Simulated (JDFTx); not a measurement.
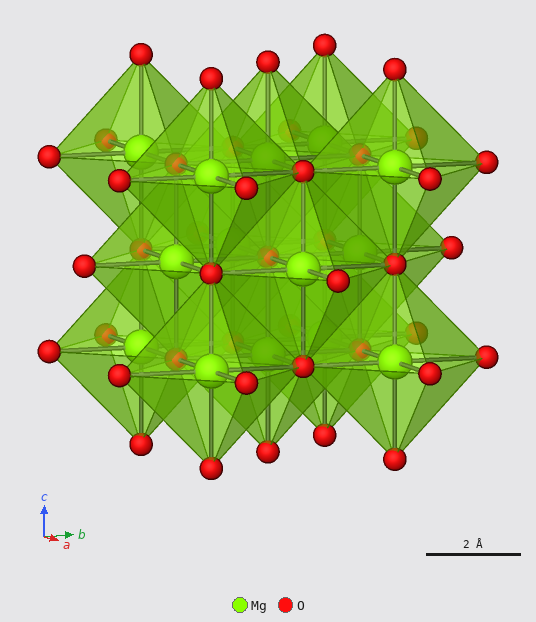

The input geometry (polyhedral view of the cell 4 times as large as that of the calculation, set on its symmetry axes, seen slightly off an axis; polyhedra are completed across the faces of the cell).

Run report: MgO, screening calculation

- system: MgO (2 atoms in the cell)
- method: Kohn-Sham DFT of a periodic cell, LDA, PseudoDojo-SR-LDA-0.4.1-standard, no spin polarisation (JDFTx 1.7.0 (patched build))

The structure derives from a Materials Project entry.

The input
```
include MgO.lattice
coords-type Lattice
include MgO.ionpos

ion-species pseudo/Mg.upf
ion-species pseudo/O.upf
elec-cutoff 42 336
elec-ex-corr lda-PW
exchange-regularization None
kpoint-folding 4 4 4
elec-smearing Fermi 0.0018374661
elec-n-bands 38
symmetries none
electronic-SCF nIterations 100 energyDiffThreshold 1e-09
electronic-minimize nIterations 30 energyDiffThreshold 1e-7
converge-empty-states yes
forces-output-coords Cartesian
polarizability Total 3 8
polarizability-kdiff 0.2500000000 0.0000000000 0.0000000000

dump-name run.$VAR
dump End Ecomponents EigStats BandEigs Kpoints Forces Stress ElecDensity Dtot KEdensity
```

File MgO.lattice
```
lattice \
    0.0000000000     3.9627583152     3.9627583152 \
    3.9627583152     0.0000000000     3.9627583152 \
    3.9627583152     3.9627583152     0.0000000000
```

File MgO.ionpos
```
ion Mg     0.0000000000     0.0000000000     0.0000000000 1
ion O      0.5000000000     0.5000000000     0.5000000000 1
```

Launched with:
```bash
jdftx -c 1 -i MgO.in -o MgO.out
```

Output
```
*************** JDFTx 1.7.0 (patched build) ***************

Input parsed successfully to the following command list (including defaults):
[... the input with its defaults ...]

---------- Initializing the Grid ----------
R =
[            0      3.96276      3.96276  ]
[      3.96276            0      3.96276  ]
[      3.96276      3.96276            0  ]
unit cell volume = 124.458
G =
[  -0.792779   0.792779   0.792779  ]
[   0.792779  -0.792779   0.792779  ]
[   0.792779   0.792779  -0.792779  ]
Minimum fftbox size, Smin = [  48  48  48  ]
Chosen fftbox size, S = [  48  48  48  ]

---------- Initializing tighter grid for wavefunction operations ----------
R =
[            0      3.96276      3.96276  ]
[      3.96276            0      3.96276  ]
[      3.96276      3.96276            0  ]
unit cell volume = 124.458
G =
[  -0.792779   0.792779   0.792779  ]
[   0.792779  -0.792779   0.792779  ]
[   0.792779   0.792779  -0.792779  ]
Minimum fftbox size, Smin = [  36  36  36  ]
Chosen fftbox size, S = [  36  36  36  ]

---------- Exchange Correlation functional ----------
Initalized Slater LDA exchange.
Initalized Perdew-Wang LDA correlation.

---------- Setting up pseudopotentials ----------
Width of ionic core gaussian charges (only for fluid interactions / plotting) set to 0

Reading pseudopotential file 'pseudo/Mg.upf':
  'Mg' pseudopotential, 'SLA  PW   NOGX NOGC' functional
  Generated using ONCVPSP code by D. R. Hamann
  10 valence electrons, 3 orbitals, 4 projectors, 1001 radial grid points, with lMax = 1
    2S    l: 0   occupation:  2.0   eigenvalue: -2.914109
    2P    l: 1   occupation:  6.0   eigenvalue: -1.717148
    3S    l: 0   occupation:  2.0   eigenvalue: -0.175731
  Core radius for overlap checks: 1.50 bohrs.

Reading pseudopotential file 'pseudo/O.upf':
  'O' pseudopotential, 'SLA  PW   NOGX NOGC' functional
  Generated using ONCVPSP code by D. R. Hamann
  6 valence electrons, 2 orbitals, 5 projectors, 926 radial grid points, with lMax = 2
    2S    l: 0   occupation:  2.0   eigenvalue: -0.872925
    2P    l: 1   occupation:  4.0   eigenvalue: -0.338004
  Core radius for overlap checks: 1.39 bohrs.

Initialized 2 species with 2 total atoms.

Folded 1 k-points by 4x4x4 to 64 k-points.

---------- Setting up k-points, bands, fillings ----------
No reducable k-points.
Computing the number of bands and number of electrons
Calculating initial fillings.
nElectrons:  16.000000   nBands: 38   nStates: 64

----- Setting up reduced wavefunction bases (one per k-point) -----
average nbasis = 1619.047 , ideal nbasis = 1618.045

----- Initializing Supercell corresponding to k-point mesh -----
Lattice vector linear combinations in supercell:
[   4   0   0  ]
[   0   4   0  ]
[   0   0   4  ]
Supercell lattice vectors:
[  0  15.851  15.851  ]
[  15.851  0  15.851  ]
[  15.851  15.851  0  ]

-------- Setting up exchange kernel --------
3D periodic kernel with unmodified G=0.

---------- Setting up ewald sum ----------
Optimum gaussian width for ewald sums = 1.799816 bohr.
Real space sum over 1331 unit cells with max indices [  5  5  5  ]
Reciprocal space sum over 2197 terms with max indices [  6  6  6  ]

---------- Allocating electronic variables ----------
Initializing wave functions:  linear combination of atomic orbitals
Note: number of bands (38) exceeds available atomic orbitals (9)
Mg pseudo-atom occupations:   s ( 2 2 )  p ( 6 )
O pseudo-atom occupations:   s ( 2 )  p ( 4 )
	FillingsUpdate:  mu: +0.493375714  nElectrons: 16.000000
LCAOMinimize: Iter:   0  F: -75.3412210553180159  |grad|_K:  2.328e-03  alpha:  1.000e+00
	FillingsUpdate:  mu: +0.413877758  nElectrons: 16.000000
LCAOMinimize: Iter:   1  F: -75.4361433429589852  |grad|_K:  1.454e-04  alpha:  3.452e-01  linmin: -2.207e-01  cgtest:  8.003e-01
LCAOMinimize: Encountered beta<0, resetting CG.
[... 7 lines of inner loops ...]
LCAOMinimize: Iter:   5  F: -75.4366053128931640  |grad|_K:  2.348e-07  alpha:  3.937e-01  linmin: -2.563e-04  cgtest:  1.704e-03
	FillingsUpdate:  mu: +0.410935411  nElectrons: 16.000000
LCAOMinimize: Iter:   6  F: -75.4366053150429110  |grad|_K:  1.476e-08  alpha:  8.442e-01  linmin:  2.216e-03  cgtest: -5.602e-03
LCAOMinimize: Converged (|Delta F|<1.000000e-06 for 2 iters).

-------- Electronic minimization -----------
Will mix electronic density at each iteration.
	FillingsUpdate:  mu: +0.410935411  nElectrons: 16.000000
	FillingsUpdate:  mu: +0.410606312  nElectrons: 16.000000
SCF: Cycle:  0   F: -75.444491018427414   dF: -7.886e-03   |Residual|: 1.036e-02   |deigs|: 7.856e-01
	FillingsUpdate:  mu: +0.409890543  nElectrons: 16.000000
SCF: Cycle:  1   F: -75.444572142986289   dF: -8.112e-05   |Residual|: 4.238e-03   |deigs|: 7.089e-03
	FillingsUpdate:  mu: +0.410103201  nElectrons: 16.000000
SCF: Cycle:  2   F: -75.444574556705618   dF: -2.414e-06   |Residual|: 2.121e-03   |deigs|: 2.253e-03
	FillingsUpdate:  mu: +0.410179168  nElectrons: 16.000000
SCF: Cycle:  3   F: -75.444575002728300   dF: -4.460e-07   |Residual|: 5.738e-04   |deigs|: 1.680e-03
	FillingsUpdate:  mu: +0.410203756  nElectrons: 16.000000
SCF: Cycle:  4   F: -75.444575011608094   dF: -8.880e-09   |Residual|: 5.706e-05   |deigs|: 6.799e-04
	FillingsUpdate:  mu: +0.410206583  nElectrons: 16.000000
SCF: Cycle:  5   F: -75.444575011962229   dF: -3.541e-10   |Residual|: 8.905e-06   |deigs|: 2.732e-04
	FillingsUpdate:  mu: +0.410207635  nElectrons: 16.000000
SCF: Cycle:  6   F: -75.444575011999945   dF: -3.772e-11   |Residual|: 2.939e-06   |deigs|: 1.788e-04
SCF: Converged (|Delta E|<1.000000e-09 for 2 iters).

Setting wave functions to eigenvectors of Hamiltonian
Converging empty states (this may take a while): |deigs|: 7.862e-04

# Stress tensor in Cartesian coordinates [Eh/a0^3]:
[  0.000135784  3.29455e-10  3.80917e-10  ]
[  3.29455e-10  0.000135784  -1.0041e-10  ]
[  3.80917e-10  -1.0041e-10  0.000135784  ]

# Ionic positions in lattice coordinates:
ion Mg   0.000000000000000   0.000000000000000   0.000000000000000 1
ion O   0.500000000000000   0.500000000000000   0.500000000000000 1

# Forces in Cartesian coordinates:
force Mg  -0.000000192387344   0.000000195096564   0.000000096143274 1
force O   0.000000068853023   0.000000077509974   0.000000026006670 1

# Energy components:
   Eewald =      -47.5873828444100653
       EH =       20.5116033255602837
     Eloc =      -61.1292434888947014
      Enl =      -20.9322366939309852
      Exc =      -11.9465053938671097
 Exc_core =        0.4723322351365788
       KE =       45.1668578484060745
-------------------------------------
     Etot =      -75.4445750119999445
       TS =        0.0000000000000001
-------------------------------------
        F =      -75.4445750119999445

IonicMinimize: Iter:   0  F: -75.444575011999945  |grad|_K:  8.514e-08
IonicMinimize: Converged (|grad|_K<1.000000e-04).

#--- Lowdin population analysis ---
# oxidation-state Mg +1.520
# oxidation-state O -1.358

Dumping 'run.eigStats' ...
	eMin: -2.338436 at state 0 ( [ +0.000000 +0.000000 +0.000000 ] spin 0 )
	HOMO: +0.289048 at state 0 ( [ +0.000000 +0.000000 +0.000000 ] spin 0 )
	mu  : +0.410208
	LUMO: +0.465726 at state 0 ( [ +0.000000 +0.000000 +0.000000 ] spin 0 )
	eMax: +3.047873 at state 39 ( [ +0.500000 +0.250000 -0.250000 ] spin 0 )
	HOMO-LUMO gap: +0.176678
	Optical gap  : +0.176678 at state 0 ( [ +0.000000 +0.000000 +0.000000 ] spin 0 )
Dumping polarizability matrix:
	Setting up reduced basis at Ecut=3: nbasis = 28 for k = [   0.250   0.000   0.000  ]
	Computing NonInteracting polarizability in plane-wave basis
	Clearing orthogonal wavefunctions (C) to free memory.
	Applying Coulomb kernel
	Forming Coulomb matrix
	Applying Exchange-Correlation kernel
	Forming Exchange-Correlation matrix
	Computing External and Total polarizability matrices in PW basis
	Dumping 'run.epsInvEigs' ... Done.
	head(epsInv): 0.367286   1/head(epsInv): 2.72268
	Computing transformation matrix from PW to Total polarizability eigen-basis
	Transforming output quantities to Total polarizability eigen-basis
	Dumping 'run.pol_*' ... Done.
Done!
```

Results in brief

```tsv
quantity	value
outcome	converged
space group (tolerance 0.01 Å)	Fm-3m (225)
electrons treated	16
free energy	−2052.9515 eV
gap on the k-point mesh	4.81 eV
pressure	−3.99 GPa
largest force (length of the vector)	under 0.001 eV/Å
hardware	1 thread of Arm Neoverse V2, 24 GiB of memory available, shared host
wall time	2.2 min
peak memory	0.16 GiB
```

Remarks

Points of doubt noted for this run: coarse mesh. The k-point mesh may be coarse for a cell of this size, so the results may not be converged.
